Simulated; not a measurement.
**Sr2MnO4: magnetic orders on one cell**

Which pattern of moments lies lowest in Sr2MnO4 with PBE+U? It is held at the cell as deposited in COD.

Program: an electronic-structure code. Level of theory: DFT, PBE+U, plane waves, PAW. These are calculated values, not measurements.

**1. The starting structure**

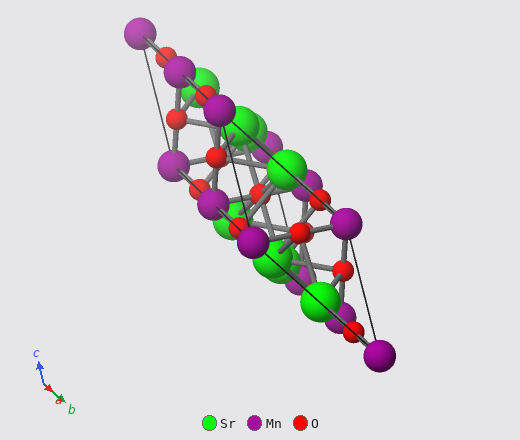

Start, viewed slightly off an axis; strontium green, manganese purple, oxygen red. Atoms on the faces are drawn again on the opposite ones.

Structure file:

```cif
data_structure
_symmetry_space_group_name_H-M 'I4/mmm'
_symmetry_Int_Tables_number 139
_cell_length_a 3.7870
_cell_length_b 3.7870
_cell_length_c 12.4960
_cell_angle_alpha 90.000
_cell_angle_beta 90.000
_cell_angle_gamma 90.000
_cell_volume 179.21
loop_
_atom_site_label
_atom_site_type_symbol
_atom_site_symmetry_multiplicity
_atom_site_Wyckoff_symbol
_atom_site_fract_x
_atom_site_fract_y
_atom_site_fract_z
_atom_site_occupancy
Sr1 Sr 4 e 0.00000 0.00000 0.35600 1
Mn1 Mn 2 a 0.00000 0.00000 0.00000 1
O1 O 4 c 0.00000 0.50000 0.00000 1
O2 O 4 e 0.00000 0.00000 0.15700 1
```

**2. Start: parallel**

Input file input.yaml:

```yaml
crystal:
  lattice:
    - [-3.787, 3.787, 12.496]
    - [1.8935, -1.8935, 6.248]
    - [1.8935, 1.8935, -6.248]
  atoms:
    - { symbol: Sr, position: [0.178, 0.356, 0.0] }
    - { symbol: Sr, position: [0.322, 0.644, 0.0] }
    - { symbol: Mn, position: [0.0, 0.0, 0.0], spin: 4.5 }
    - { symbol: O, position: [0.25, 0.0, 0.5] }
    - { symbol: O, position: [0.0, 0.5, 0.5] }
    - { symbol: O, position: [0.0785, 0.157, 0.0] }
    - { symbol: O, position: [0.4215, 0.843, 0.0] }
    - { symbol: Sr, position: [0.678, 0.356, 0.0] }
    - { symbol: Sr, position: [0.822, 0.644, 0.0] }
    - { symbol: Mn, position: [0.5, 0.0, 0.0], spin: 4.5 }
    - { symbol: O, position: [0.75, 0.0, 0.5] }
    - { symbol: O, position: [0.5, 0.5, 0.5] }
    - { symbol: O, position: [0.5785, 0.157, 0.0] }
    - { symbol: O, position: [0.9215, 0.843, 0.0] }
  symmetry: { tolerance: 0.0003 }
hamiltonian:
  xc: pbe
  pseudopotentials: { kind: paw, paw: { folder: soft_1 } }
  hubbard: { sites: [{ species: Mn, l: d, u_eff: 4.0 }] }
basis:
  ecutwfc: 420
magnetization:
  spin_polarized: true
scf:
  occupations: { method: fermi_dirac, width: 0.05 }
kpoints:
  mp_grid: { grid: [4, 8, 8], shift: [0, 0, 0] }
output:
  forces: true
  stress: true
  eigenvalues: true
```

The run is started by

```sh
$ dft run input.yaml --threads 2 --pin off --max-ram 5120MiB --backend cpu --events-out ev --progress --plain --runs-dir out
```

Standard output (excerpt; [...] marks lines left out):

```text
[...]
Sr: projections on atomic orbitals take those of the free atom [Ar 3d10] 4s2 4p6 5s2, of charge +0.00 (hamiltonian.pseudopotentials.projection_atoms); the dataset's partial waves leave at most 2.8e-6 of an orbital's norm unspanned inside its sphere
Mn: projections on atomic orbitals take those of the free atom [Ne] 3s2 3p6 3d5 4s2, of charge +0.00 (hamiltonian.pseudopotentials.projection_atoms); the dataset's partial waves leave at most 9.1e-7 of an orbital's norm unspanned inside its sphere
O: projections on atomic orbitals take those of the free atom [He] 2s2 2p4, of charge +0.00 (hamiltonian.pseudopotentials.projection_atoms); the dataset's partial waves leave at most 1.9e-8 of an orbital's norm unspanned inside its sphere
[...]
Pseudopotentials: kind: paw
Pseudopotential: Sr, paw, valence charge 10, recommended cutoff 420 eV (normal), <dir>
Pseudopotential: Mn, paw, valence charge 15, recommended cutoff 420 eV (normal), <dir>
Pseudopotential: O, paw, valence charge 6, recommended cutoff 420 eV (normal), <dir>
Functional definition: PBE
[...]
Crystal: 14 atoms, lattice volume = 179.210 Å³
Basis set: ecut = 420 eV, 3517 PW (Γ), FFT grids on a1+2a3, a2+a3, a3, exchange–correlation on 108×54×96 points (8 copies of the dense FFT grid, shifted against one another)
Bands: 78, of which v1, the nominal top of the filled ones, is band 59 counted from 1 (58 counted from 0)
Symmetry: 8 space group operations
Space group: I4/mmm (ITA 139), of the structure as read, at distance tolerance 1.7e-3 Å
[...]
WARN: an SCF from antiferromagnetic starting moments (0.00, 0.00, -4.50, 0.00, 0.00, 0.00, 0.00, 0.00, 0.00, 4.50, 0.00, 0.00, 0.00, 0.00 Bohr magnetons, atom by atom) was not made, by what the run has read of turns of its moments that order reads lower: the deck asks for what bars it, or [...]
SCF converged after 20 iterations
an eigenvalue changed by more than its tolerance at an iteration that met the thresholds in force, so the SCF went on 1 time: the last check found none over its tolerance
Magnetization: 6.0360 μB (62.0180 up, 55.9820 down)
Absolute magnetization: 7.0180 μB (∫|ρ↑−ρ↓|, with the PAW one-centre terms)
Spin contamination: 0.2320 ħ² per cell (⟨S²⟩ above its minimum at these occupations)
[...]
Free energy (F): -26523.051529 eV
[...]
E sigma→0 (E₀):  -26523.047222 eV
Entropy (-TS):   -0.008613 eV (-0.615 meV/atom)
Fermi energy:    9.615887 eV
[...]
--- Forces (eV/Å), atoms counted from 1 ---
  atom   1  Sr    -0.00000000     0.00000000    -0.12362240
  atom   2  Sr     0.00000000    -0.00000000     0.12362240
  atom   3  Mn     0.00000000     0.00000000    -0.00000000
  atom   4  O      0.00000000     0.00000000     0.00000000
  atom   5  O      0.00000000    -0.00000000    -0.00000000
  atom   6  O     -0.00000000    -0.00000000    -0.03716178
  atom   7  O      0.00000000     0.00000000     0.03716178
  atom   8  Sr    -0.00000000     0.00000000    -0.12362240
[...]
--- Stress (GPa, compression-positive) ---
        5.623163       0.000000      -0.000000
        0.000000       5.623176      -0.000000
       -0.000000      -0.000000       3.207683
  P = ⅓ Tr σ = 4.8180 GPa (48.180 kbar)
--- Band table (eV; the first three rows and the last of 156) ---
[...]
Occupation matrices written to <dir>
```

Run time: 1.7 min. Hardware: 2 threads of Intel Xeon 6975P-C (Granite Rapids), shared host; peak memory 2 GiB.

**3. Start: signs +−**

Edit input.yaml of step 2 so:

```diff
@@ -15,3 +15,3 @@
     - { symbol: Sr, position: [0.822, 0.644, 0.0] }
-    - { symbol: Mn, position: [0.5, 0.0, 0.0], spin: 4.5 }
+    - { symbol: Mn, position: [0.5, 0.0, 0.0], spin: -4.5 }
     - { symbol: O, position: [0.75, 0.0, 0.5] }
```

The run is started by

```sh
$ dft run input.yaml --threads 2 --pin off --max-ram 5120MiB --backend cpu --events-out ev --progress --plain --runs-dir out
```

Standard output (excerpt; [...] marks lines left out):

```text
[...]
Sr: projections on atomic orbitals take those of the free atom [Ar 3d10] 4s2 4p6 5s2, of charge +0.00 (hamiltonian.pseudopotentials.projection_atoms); the dataset's partial waves leave at most 2.8e-6 of an orbital's norm unspanned inside its sphere
Mn: projections on atomic orbitals take those of the free atom [Ne] 3s2 3p6 3d5 4s2, of charge +0.00 (hamiltonian.pseudopotentials.projection_atoms); the dataset's partial waves leave at most 9.1e-7 of an orbital's norm unspanned inside its sphere
O: projections on atomic orbitals take those of the free atom [He] 2s2 2p4, of charge +0.00 (hamiltonian.pseudopotentials.projection_atoms); the dataset's partial waves leave at most 1.9e-8 of an orbital's norm unspanned inside its sphere
[...]
[... 2 set-up lines as earlier in the session ...]
[...]
Free energy (F): -26523.114579 eV
[...]
E sigma→0 (E₀):  -26523.113209 eV
Entropy (-TS):   -0.002741 eV (-0.196 meV/atom)
Fermi energy:    9.712027 eV
[...]
--- Forces (eV/Å), atoms counted from 1 ---
  atom   1  Sr    -0.00000000    -0.00083335    -0.14517774
  atom   2  Sr     0.00000000     0.00083335     0.14517774
  atom   3  Mn     0.00000000     0.00000000    -0.00000000
  atom   4  O      0.00000000     0.00000000    -0.00000000
  atom   5  O      0.00000000     0.00000000    -0.00000000
  atom   6  O     -0.00000000     0.00017845    -0.01701135
  atom   7  O      0.00000000    -0.00017845     0.01701135
  atom   8  Sr    -0.00000000    -0.00083335    -0.14517774
[...]
--- Stress (GPa, compression-positive) ---
        5.477079       0.000000      -0.000000
        0.000000       4.335073       0.003033
       -0.000000       0.003033       3.363675
  P = ⅓ Tr σ = 4.3919 GPa (43.919 kbar)
--- Band table (eV; the first three rows and the last of 156) ---
[...]
Occupation matrices written to <dir>
```

Run time: 61 s. Hardware: 2 threads of Intel Xeon 6975P-C (Granite Rapids), shared host; peak memory 1.9 GiB.

**4. Start: no spin**

Edit input.yaml of step 3 so:

```diff
@@ -8,3 +8,3 @@
     - { symbol: Sr, position: [0.322, 0.644, 0.0] }
-    - { symbol: Mn, position: [0.0, 0.0, 0.0], spin: 4.5 }
+    - { symbol: Mn, position: [0.0, 0.0, 0.0] }
     - { symbol: O, position: [0.25, 0.0, 0.5] }
@@ -15,3 +15,3 @@
     - { symbol: Sr, position: [0.822, 0.644, 0.0] }
-    - { symbol: Mn, position: [0.5, 0.0, 0.0], spin: -4.5 }
+    - { symbol: Mn, position: [0.5, 0.0, 0.0] }
     - { symbol: O, position: [0.75, 0.0, 0.5] }
@@ -28,3 +28,3 @@
 magnetization:
-  spin_polarized: true
+  spin_polarized: false
 scf:
```

The run is started by

```sh
$ dft run input.yaml --threads 2 --pin off --max-ram 5120MiB --backend cpu --events-out ev --progress --plain --runs-dir out
```

Standard output (excerpt; [...] marks lines left out):

```text
[...]
Sr: projections on atomic orbitals take those of the free atom [Ar 3d10] 4s2 4p6 5s2, of charge +0.00 (hamiltonian.pseudopotentials.projection_atoms); the dataset's partial waves leave at most 2.8e-6 of an orbital's norm unspanned inside its sphere
Mn: projections on atomic orbitals take those of the free atom [Ne] 3s2 3p6 3d5 4s2, of charge +0.00 (hamiltonian.pseudopotentials.projection_atoms); the dataset's partial waves leave at most 9.1e-7 of an orbital's norm unspanned inside its sphere
O: projections on atomic orbitals take those of the free atom [He] 2s2 2p4, of charge +0.00 (hamiltonian.pseudopotentials.projection_atoms); the dataset's partial waves leave at most 1.9e-8 of an orbital's norm unspanned inside its sphere
[...]
[... 2 set-up lines as earlier in the session ...]
[...]
SCF converged after 17 iterations
Free energy (F): -26517.444522 eV
[...]
E sigma→0 (E₀):  -26517.391853 eV
Entropy (-TS):   -0.105338 eV (-7.524 meV/atom)
Fermi energy:    10.260056 eV
[...]
--- Forces (eV/Å), atoms counted from 1 ---
  atom   1  Sr    -0.00000000    -0.00003845    -0.29541199
  atom   2  Sr     0.00000000     0.00003845     0.29541199
  atom   3  Mn     0.00000000     0.00000000     0.00000000
  atom   4  O      0.00000000     0.00000000     0.00000000
  atom   5  O      0.00000000     0.00000000    -0.00000000
  atom   6  O     -0.00000000     0.00009379     0.35630804
  atom   7  O      0.00000000    -0.00009379    -0.35630804
  atom   8  Sr    -0.00000000    -0.00003845    -0.29541199
[...]
--- Stress (GPa, compression-positive) ---
       -2.219724       0.000000       0.000000
        0.000000      -2.227660       0.001175
        0.000000       0.001189       5.533133
  P = ⅓ Tr σ = 0.3619 GPa (3.619 kbar)
--- Band table (eV; the first three rows and the last of 78) ---
[...]
Occupation matrices written to <dir>
```

Wall time 37 s (2 threads of Intel Xeon 6975P-C (Granite Rapids), shared host); peak memory 1.5 GiB.

**5. Results**

Signs and moments follow the atoms Mn3, Mn10; moments are those inside the atoms' spheres.

| pattern at the start | moments at the end (μB) | net moment (μB/cell) | above the lowest (meV/atom) | gap on the mesh (eV) | pressure (GPa) |
| --- | --- | --- | --- | --- | --- |
| parallel | +2.64, +2.64 | 6.04 | 4.7 | 0.00 | 4.8 |
| signs +− | +2.61, -2.61 | 0.00 | 0.0 | 0.29 | 4.4 |
| no spin | none | 0.00 | 408.7 | 0.00 | 0.4 |

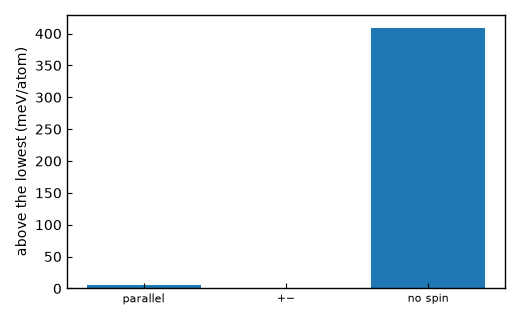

Energy of each end state above the lowest.

**Reading.** The lowest end, reached from «signs +−», has moments +2.61, -2.61 μB; the next state with moments, from «parallel», lies 4.7 meV/atom higher. Letting moments form gains 409 meV/atom against the run without spin. A gap opens in «signs +−» alone. The lowest state stands under 4.4 GPa at this fixed cell, so relaxing could change the energy differences. Only collinear patterns that fit this cell were tried.
